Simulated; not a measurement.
System: EuSe.

```
Eu Se
1.0
     3.77602    0.00000    0.00000
     0.00000    3.77602    0.00000
     0.00000    0.00000    3.77602
Eu Se
1 1
Direct
  0.00000 0.00000 0.00000
  0.50000 0.50000 0.50000
```

Space group Pm-3m; a cell that goes back to a database of computed crystals (as listed there, or changed since), not necessarily the ambient phase; no Hubbard U on the f states.

Computed with an electronic-structure code, DFT, PBE, PAW with the program's default frozen-core files, fully relativistic files with spin-orbit coupling.

What can the converged valence pseudo-density and electron localisation function tell about the bonding?

Answer. Eu–Se (3.27 Å): ρ at the midpoint is about 0.14 e/Å³; the ELF is about 0.20 at the midpoint and 0.10 at its lowest between the atoms (no shared electron pair shows on this line).

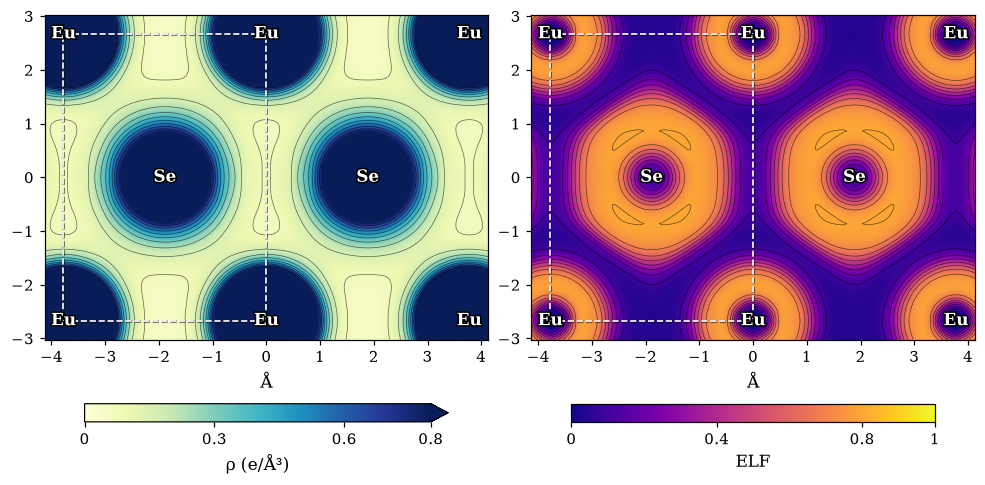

Computed valence pseudo-density and electron localisation function on the (101) plane of the calculation cell, in this order. 

In a PAW calculation such maps are meaningful between the atoms, not at the nuclei.

The run behind this (2 atoms in its input) took 35 s of wall time on 3 threads of Arm Neoverse V1, with a peak memory of 0.68 GiB. Launch command: `dft run input.yaml --threads 3 --pin off --max-ram 6144MiB --backend cpu --events-out ev --progress --plain --runs-dir out`. The host was shared, and the program was a development build.
